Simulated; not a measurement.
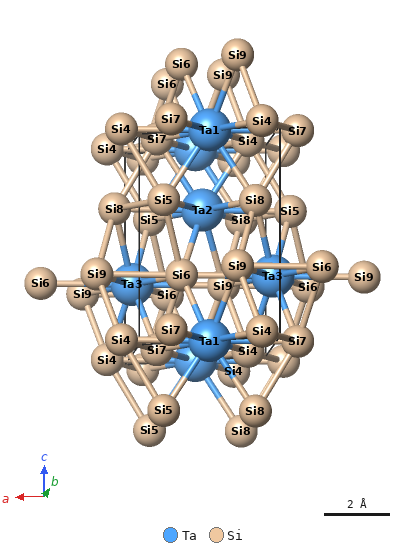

The starting point is a crystal of TaSi₂ (set up in P6_422). A ball-and-stick model of the cell of the calculation, seen from a free direction.

These are results of an electronic-structure code, DFT r2SCAN, scalar-relativistic, plane waves, PAW, not measurements. (plane-wave cutoff 500 eV; k-point mesh 12 × 12 × 6; occupations gaussian; smearing width 0.1 eV; no spin polarisation)

Now this is done to it. Strain along c alone, +4.0 %, is applied. The other axes are held and the atoms relaxed.

The input:
```yaml
crystal:
  lattice:
    - [4.7799675399, 0.0, 0.0]
    - [-2.38998377, 4.1395733188, 0.0]
    - [0.0, 0.0, 6.816945613]
  atoms:
    - { symbol: Ta, position: [0.5, 0.0, 0.0] }
    - { symbol: Ta, position: [0.5, 0.5, 0.6666666667] }
    - { symbol: Ta, position: [0.0, 0.5, 0.3333333333] }
    - { symbol: Si, position: [0.1589079907, 0.3178159814, 0.0] }
    - { symbol: Si, position: [0.8410920093, 0.1589079907, 0.6666666667] }
    - { symbol: Si, position: [0.6821840186, 0.8410920093, 0.3333333333] }
    - { symbol: Si, position: [0.8410920093, 0.6821840186, 0.0] }
    - { symbol: Si, position: [0.1589079907, 0.8410920093, 0.6666666667] }
    - { symbol: Si, position: [0.3178159814, 0.1589079907, 0.3333333333] }
basis:
  ecutwfc: 500
kpoints:
  mp_grid: { grid: [12, 12, 6] }
hamiltonian:
  xc: r2scan
scf:
  occupations: { method: gaussian, width: 0.1 }
output:
  forces: true
  stress: true
  eigenvalues: true
relax:
  adjacent_minimum: "off"
  f_tol: 0.008
  max_steps: 40
```

Launched with:
```bash
dft run input.yaml --threads 2 --pin off --max-ram 5120MiB --backend cpu --events-out ev --progress --plain --runs-dir out
```

What does the calculation give for the changed structure?

The energy rises by 31.0 meV per atom. The pressure goes from 0.0 to −7.8 GPa. The principal stresses (compression positive) are −15.9 GPa along c and −3.7 GPa across it. Both are metals. The drawn cell changes as follows: a = b unchanged at 4.780 Å, c 6.555 → 6.817 Å (+4.0 %); the volume changes by +4.0 %. The largest moves relative to the cell, 0.010 Å, are those of Si4, Si5, Si6, Si7, Si8 and Si9. Si7 goes along [−1 −2 0]. Ta stays in place. Some distances before and after: Si–Si 2.548 → 2.628 Å, Si–Ta 2.604 → 2.674 Å, Si–Si 2.621 → 2.641 Å, Si–Ta 2.829 → 2.819 Å. The space group stays P6_422 (No. 181).

Drawn alike, the variant:

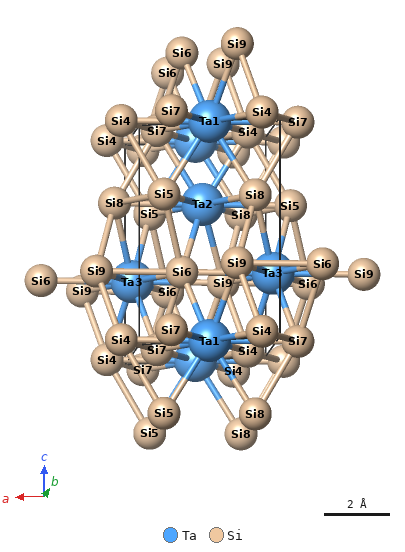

Wall time of the runs with 9 atoms in the input, where recorded: r2SCAN single point, 23 s; r2SCAN relaxation, 77 s. They ran on 2 threads of Intel Xeon Platinum 8375C (Ice Lake). This isn't a like-for-like benchmark. The hosts were shared, and the program was a development build.
